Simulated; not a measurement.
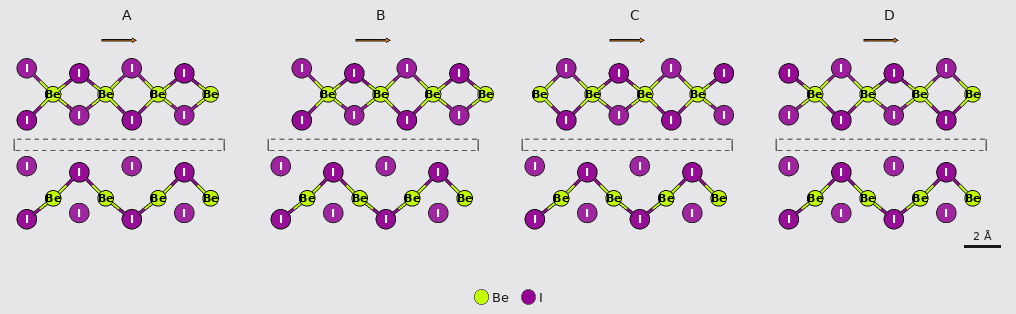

A scan of crystalline BeI$_{2}$ (Ibam): the crystal above a cut along the (0 1 0) plane of the conventional cell (between a plane of I below and one of I above, 2.94 Å apart) is slid rigidly by fractions of an in-plane lattice vector 5.96 Å long (a generalised stacking fault). One cut stands in each cell, which starts 11.2 Å high; nothing is relaxed, and the dashed outline marks the cut, the arrow on top the direction of slip. The picture is a ball-and-stick view of the layers on both sides of the cut, seen from the side, nearly along the cut plane.

Computed with an electronic-structure code, DFT PBE+D3(BJ), scalar-relativistic, plane waves, PAW. Settings: plane-wave cutoff 420 eV; k-point mesh 4 × 4 × 2; occupations gaussian; smearing width 0.05 eV; no spin polarisation. Energies (free energies at the smearing named) are counted from the relaxed crystal.

Q: Rank the frames from lowest to highest energy.

A: Lowest first: A (the slip 0.00, 0 mJ/m²), B (the slip 0.20, 153 mJ/m²), C (the slip 0.30, 425 mJ/m²), D (the slip 0.50, 953 mJ/m²). Over the whole scan: the curve starts and ends at zero, since a full lattice vector restores the crystal. Its highest computed point is 953 mJ/m² at slip 0.50, which the unstable stacking-fault energy of this rigid path equals or slightly exceeds. No local minimum shows among the points, so there is no metastable fault on this line. The path is symmetric about half-way. Relaxation across the fault would lower the values.

Time and hardware: 6 of the runs behind this (PBE+D3(BJ) single point; inputs of 12 atoms) took 10 to 15 s of wall time each (median 11 s), on 2 threads of Intel Xeon at 2.6 GHz (Ice Lake). Launch command: `dft run input.yaml --threads 2 --pin off --max-ram 5120MiB --backend cpu --events-out ev --progress --plain --runs-dir out`. The hosts were shared, so the times are rough. The program was a development build.
